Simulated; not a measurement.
**Single-point calculation, with input and output: In$_{6}$Sb$_{5}$ (part 1 of 2)**

The run: single-point calculation of In$_{6}$Sb$_{5}$ (slab, 11 atoms in the cell). Method and program: DFT PBE, scalar-relativistic, plane waves, PAW, no spin polarisation.

The structure derives from an entry of the Crystallography Open Database. It belongs to a series of runs on one base structure; here: repeats removed: -2. Figures and captions count atoms from 1; the log counts them from 0 in places.

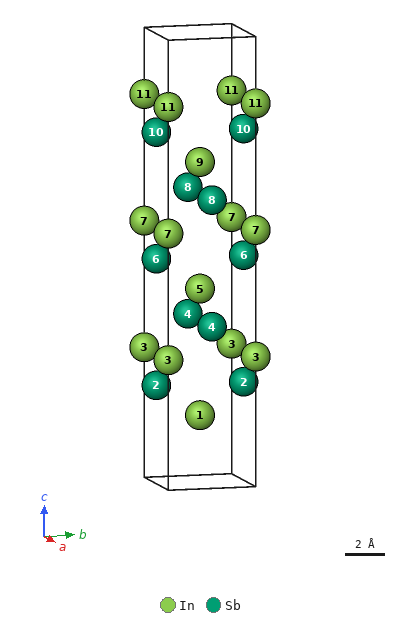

Fig. 1: The structure as given in the input (spheres-only view of the cell of the calculation, with the vacuum cut short, seen slightly off an axis; atoms are numbered from 1 in the order of the input). An atom can appear more than once, as a periodic image.

## The input
```yaml
crystal:
  lattice:
    - [4.691547418, 0.0, 0.0]
    - [0.0, 4.691547418, 0.0]
    - [0.0, 0.0, 31.5871249677]
  atoms:
    - { symbol: In, position: [0.5, 0.5, 0.2374385136] }
    - { symbol: Sb, position: [0.5, 0.0, 0.2899508108] }
    - { symbol: In, position: [0.0, 0.0, 0.3424631081] }
    - { symbol: Sb, position: [0.0, 0.5, 0.3949754054] }
    - { symbol: In, position: [0.5, 0.5, 0.4474877027] }
    - { symbol: Sb, position: [0.5, 0.0, 0.5] }
    - { symbol: In, position: [0.0, 0.0, 0.5525122973] }
    - { symbol: Sb, position: [0.0, 0.5, 0.6050245946] }
    - { symbol: In, position: [0.5, 0.5, 0.6575368919] }
    - { symbol: Sb, position: [0.5, 0.0, 0.7100491892] }
    - { symbol: In, position: [0.0, 0.0, 0.7625614864] }
basis:
  ecutwfc: 420
kpoints:
  mp_grid: { grid: [8, 8, 1] }
hamiltonian:
  xc: pbe
scf:
  occupations: { method: gaussian, width: 0.1 }
output:
  forces: true
  stress: true
  eigenvalues: true
  write_density: true
  write_potential: true
  elf: true
  volumetric_format: npy
efield:
  axis: 3
  dipole_correction: true
  ramp_width: 0.04
```

Run on 1 thread of Intel Xeon (Granite Rapids), 32 GiB of memory available, shared host.

Run as:
```bash
dft run input.yaml --threads 1 --pin off --max-ram 2560MiB --backend cpu --events-out ev --progress --plain --runs-dir out
```

## Log
```
Engine: dft, x86_64-unknown-linux-gnu
Pseudopotentials: kind: paw
Pseudopotential: In, paw, valence charge 13, recommended cutoff 420 eV (normal), In.paw
Pseudopotential: Sb, paw, valence charge 15, recommended cutoff 420 eV (normal), Sb.paw
Functional definition: PBE
  parameter kappa = 0.804
  parameter beta = 0.06672455060314922
  exchange = pbe_x(kappa = kappa, mu = beta*pi^2/3)
  correlation = pbe_c(beta = beta)
Crystal: 11 atoms, lattice volume = 695.252 Å³
Basis set: ecut = 420 eV, 13561 PW (Γ), exchange–correlation on 64×64×432 points (8 copies of the dense FFT grid, shifted against one another)
Bands: 92, of which v1, the nominal top of the filled ones, is band 77 counted from 1 (76 counted from 0)
Symmetry: 4 space group operations
k-points: 25 of 64
Non-local potential: In, projectors of the file, l = 0: 2, l = 1: 2, l = 2: 2, l = 3: 2
Non-local potential: Sb, projectors of the file, l = 0: 2, l = 1: 2, l = 2: 2, l = 3: 2
PAW form: soft (Blöchl's): semilocal exchange-correlation on the pseudo side does not see the compensation charge
PAW one-centre angular grid: In, 590 points (default); XC on 64 Gauss nodes
PAW one-centre angular grid: Sb, 590 points (default); XC on 64 Gauss nodes
Initial density: superposition of atomic densities (neutral atoms: chi_scale 0, normalization atom), corrected by the library's trained network
Initial wavefunctions: pseudopotential atomic-orbital guess
Functional: x = pbe(κ = 0.804, μ = 0.2195149727645171), c = pbe(β = 0.06672455060314922)
SCF iter   1: F=—  HF=-66008.558751 eV  |F-HF|=—  |Δ(HF+E_count)|=         —  Δρ=1.71e-3  dr2=6.31e-2  ethr=1.77e-3  p=0.000 e·Å  D=1.21e-13 V/Å  ΔV_dip=-0.00 eV  dr2_dipole=1.63e-6  V_vac-E_F(+/−)=4.30/4.30 eV  ⟨swp⟩=7.0  Hψ=9486  notcnv=0  defer=14
efield: sawtooth ramp at fractional position 0.9800 (placed from the atoms, in the widest stretch of the axis that holds none; the zero of the levels goes with the place), width 0.0400; the density the first Hamiltonian is built on has a dipole p = 0.000 e·Å; the dipole correction subtracts the counter field D = 1.21e-13 V/Å, which shifts the + side's vacuum level by -0.00 eV against the − side's; the planar-averaged density in the ramp window peaks in size at 1.9e-5 e/Å³
preconditioner: auto → LDOS  [metal: Δε(μ)=0.008 eV  Ē_g=12.913 eV  σ=0.100 eV  W_gap=0.04  n_scr=124 (ndim 8)  ℏωp=14.3 eV  f_vac=0.411  D(μ)=9.49/eV (n_scr^D=50)  β→1.0]
SCF iter   2: F=—  HF=-66008.555084 eV  |F-HF|=—  |Δ(HF+E_count)|=   3.67e-3  Δρ=8.23e-4  dr2=1.82e-2  ethr=4.13e-5  p=0.000 e·Å  D=1.24e-6 V/Å  ΔV_dip=-0.00 eV  dr2_dipole=1.96e-6  V_vac-E_F(+/−)=4.28/4.28 eV  ⟨swp⟩=2.0  Hψ=3997  notcnv=0  defer=80
SCF iter   3: F=—  HF=-66008.556205 eV  |F-HF|=—  |Δ(HF+E_count)|=   1.12e-3  Δρ=6.65e-4  dr2=5.66e-3  ethr=1.19e-5  p=-0.000 e·Å  D=-1.33e-6 V/Å  ΔV_dip=0.00 eV  dr2_dipole=3.20e-9  V_vac-E_F(+/−)=4.28/4.28 eV  ⟨swp⟩=2.0  Hψ=3643  notcnv=0  defer=80
SCF iter   4: F=—  HF=-66008.555164 eV  |F-HF|=—  |Δ(HF+E_count)|=   1.04e-3  Δρ=2.25e-4  dr2=2.16e-3  ethr=3.70e-6  p=-0.000 e·Å  D=-7.99e-7 V/Å  ΔV_dip=0.00 eV  dr2_dipole=6.26e-9  V_vac-E_F(+/−)=4.27/4.27 eV  ⟨swp⟩=2.0  Hψ=3641  notcnv=0  defer=80
SCF iter   5: F=—  HF=-66008.555057 eV  |F-HF|=—  |Δ(HF+E_count)|=   1.08e-4  Δρ=1.15e-4  dr2=7.44e-4  ethr=1.41e-6  p=-0.000 e·Å  D=-3.18e-7 V/Å  ΔV_dip=0.00 eV  dr2_dipole=8.33e-12  V_vac-E_F(+/−)=4.28/4.28 eV  ⟨swp⟩=2.0  Hψ=2198  notcnv=0  defer=80
SCF iter   6: F=—  HF=-66008.554995 eV  |F-HF|=—  |Δ(HF+E_count)|=   6.15e-5  Δρ=8.23e-5  dr2=2.67e-4  ethr=4.86e-7  p=0.000 e·Å  D=3.99e-8 V/Å  ΔV_dip=-0.00 eV  dr2_dipole=3.48e-9  V_vac-E_F(+/−)=4.28/4.28 eV  ⟨swp⟩=2.5  Hψ=2814  notcnv=0  defer=80
SCF iter   7: F=—  HF=-66008.554948 eV  |F-HF|=—  |Δ(HF+E_count)|=   4.74e-5  Δρ=3.41e-5  dr2=3.30e-5  ethr=1.75e-7  p=0.000 e·Å  D=2.75e-7 V/Å  ΔV_dip=-0.00 eV  dr2_dipole=2.00e-9  V_vac-E_F(+/−)=4.28/4.28 eV  ⟨swp⟩=2.0  Hψ=2959  notcnv=0  defer=80
SCF iter   8: F=—  HF=-66008.555111 eV  |F-HF|=—  |Δ(HF+E_count)|=   1.64e-4  Δρ=1.45e-5  dr2=4.07e-6  ethr=2.16e-8  p=0.000 e·Å  D=1.42e-7 V/Å  ΔV_dip=-0.00 eV  dr2_dipole=3.28e-11  V_vac-E_F(+/−)=4.29/4.29 eV  ⟨swp⟩=2.0  Hψ=3261  notcnv=0  defer=94
SCF iter   9: F=—  HF=-66008.555112 eV  |F-HF|=—  |Δ(HF+E_count)|=   2.21e-7  Δρ=4.98e-6  dr2=3.69e-7  ethr=2.66e-9  p=0.000 e·Å  D=3.80e-8 V/Å  ΔV_dip=-0.00 eV  dr2_dipole=7.74e-11  V_vac-E_F(+/−)=4.29/4.29 eV  ⟨swp⟩=3.0  Hψ=4103  notcnv=0  defer=97
SCF iter  10: F=-66008.555112 eV  HF=-66008.555112 eV  |F-HF|=1.54e-8  |Δ(HF+E_count)|=   1.67e-7  Δρ=2.32e-6  dr2=6.70e-8  ethr=6.54e-11  p=0.000 e·Å  D=1.88e-8 V/Å  ΔV_dip=-0.00 eV  dr2_dipole=5.40e-12  V_vac-E_F(+/−)=4.29/4.29 eV  ⟨swp⟩=18.2  Hψ=18960  notcnv=0
SCF 1 converged in 10 iterations: F = -66008.555112 eV  dr2 = 6.70e-8
  greatest PAW one-centre occupation: 0.995 electrons in one spin orbital (limit 2), on the Sb atom at site 9 (counted from 0), in its partial waves of l = 2
```

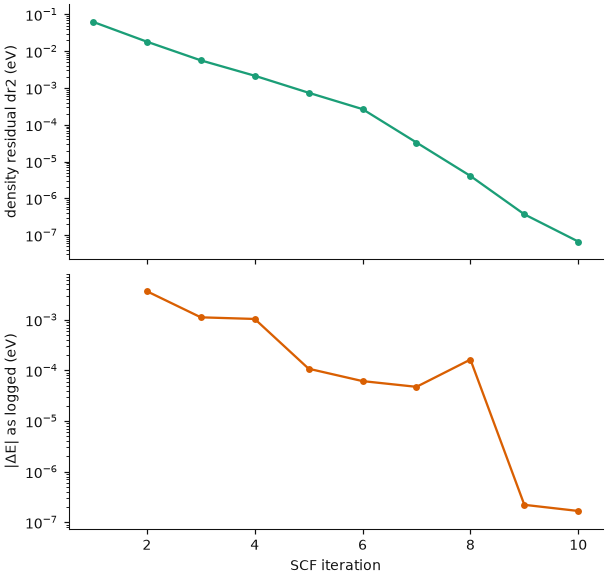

Fig. 2: Convergence of the self-consistent field: density residual dr2 and size of the energy change against the SCF iteration. The residual falls at every step.

```
WARN: The output density's exchange-correlation potential varies sharply where the density is thin. Do not read a vacuum level from v_tot or v_xc, or from such a field of the output density. On a cell that repeats whose density bears no net charge and no dipole along the vacuum's axis use v_es (v_loc + v_h of the components); under efield.dipole_correction with no amplitude use v_es + v_field, which holds any external_charges[].barrier, or the levels of the report's work_function block, which leave it out; under a non-zero efield.amplitude the vacuum is tilted and has no level; on a cell that repeats and bears such a dipole with no correction it is tilted too, and efield.dipole_correction with no amplitude gives each side of its ramp a level where efield: is served; in a cell that repeats whose density bears a net charge (total_charge, or a fill off its count) it is curved and has none; of a slab under crystal.periodic whose density bears no net charge use v_es, which has a level on each side, short of where the two are joined; of another it falls or rises all the way out and has none; of a slab beside external_charges read slab_vacuum_level instead, which it has where they leave it neutral. The grid or the basis barely resolves most such structure, and the values can differ between equally converged runs; as a rule a tighter scf.convergence.dr2_threshold does not remove it. Where the density itself ripples (under the LDA too) a higher basis.ecutwfc lessens it. The files hold the spikes' plane waves up to the density's cutoff. Files: v_tot_of_output_density and the like, and their columns of v_z.tsv (output.write_potential); v_xc_of_output_density and the like, and their columns of v_comp_z.tsv (output.write_potential_components). Measured: with its Gaussian average of σ = 0.25 Å subtracted twice, the exchange-correlation potential is over 0.1 eV at 296 of the grid points where the equally averaged density (valence and model cores) is under 1e-3 e/Å³, and 0.264 eV at the most among them, at an averaged density of 7.3e-4 e/Å³. The input density's (outcome.potential() and, of a run that writes arrays, v_tot and v_xc) is over 0.1 eV, so measured, at 126 points of its own thin density, 0.264 eV at the most. See output.write_potential in the manual, Limitations
SCF converged after 10 iterations
Free energy (F): -66008.555112 eV
Harris-Foulkes:  -66008.555112 eV  (|F-HF|=1.54e-8)
Internal energy: -66008.506897 eV  (E = F + TS)
E sigma→0 (E₀):  -66008.531004 eV
Entropy (-TS):   -0.048215 eV (-4.383 meV/atom)
Fermi energy:    2.030005 eV
Dipole field:    D = 0.000002 V/Å  (p = 0.000007 e·Å, saw-weighted, corrected)
Work function:   Φ+ = 4.2885 eV   Φ− = 4.2886 eV
Levels:          The Fermi level and band energies are counted from a zero that moves with the ramp; work functions are not
--- Per-component energies (eV) ---
  E_band       = -2167.719805
  E_kinetic    = 2484.046011
  E_local      = -110374.168238  (includes V_loc(G=0)·N_el)
  E_nonlocal   = 4012.727014
  E_hartree    = 53533.867154
  E_xc         = -1980.994336
  E_vxc        = -1071.873193  (∫ρ·V_xc dr)
  E_paw        = -47801.443292  (= ΣΔE_a)
  E_vpaw       = -4286.219163  (= ΣTr[D̂ρ^β])
  E_aug_tail   = 0.000146  (compensation charges beyond the density's cutoff)
  E_efield     = 0.000000  (sawtooth field / dipole correction)
  E_vefield    = 0.000000  (∫n·V_field dr)
  E_ewald      = 34117.458644
  E_smearing   = -0.048215  (= −TS)
  E_closure    = -0.000000  (closes the sum)
  Σ components = -66008.555112   (vs F -66008.555112, Δ=0.00e0)
--- Forces (eV/Å), atoms counted from 1 ---
  atom   1  In     0.00000000     0.00000000    -0.57829769
  atom   2  Sb     0.00000000     0.00000000     0.49999289
  atom   3  In     0.00000000     0.00000000     0.07124117
  atom   4  Sb     0.00000000     0.00000000     0.00033063
  atom   5  In     0.00000000     0.00000000    -0.00987483
  atom   6  Sb     0.00000000     0.00000000     0.00000002
  atom   7  In     0.00000000     0.00000000     0.00987491
  atom   8  Sb     0.00000000     0.00000000    -0.00033074
  atom   9  In     0.00000000     0.00000000    -0.07124106
  atom  10  Sb     0.00000000     0.00000000    -0.49999272
  atom  11  In     0.00000000     0.00000000     0.57829737
  max |Σ_I F_I| component: 4.76e-8 eV/Å
--- Stress (GPa, compression-positive) ---
        0.393084       0.000000       0.000000
        0.000000       0.393084       0.000000
        0.000000       0.000000       0.524929
  P = ⅓ Tr σ = 0.4370 GPa (4.370 kbar)
--- Band table (eV; the first three rows and the last of 25) ---
```

The PBE single point behind this (11 atoms in its input) took 1.8 min of wall time on one thread of Intel Xeon 6975P-C (Granite Rapids). The machine was shared, and the program was a development build.
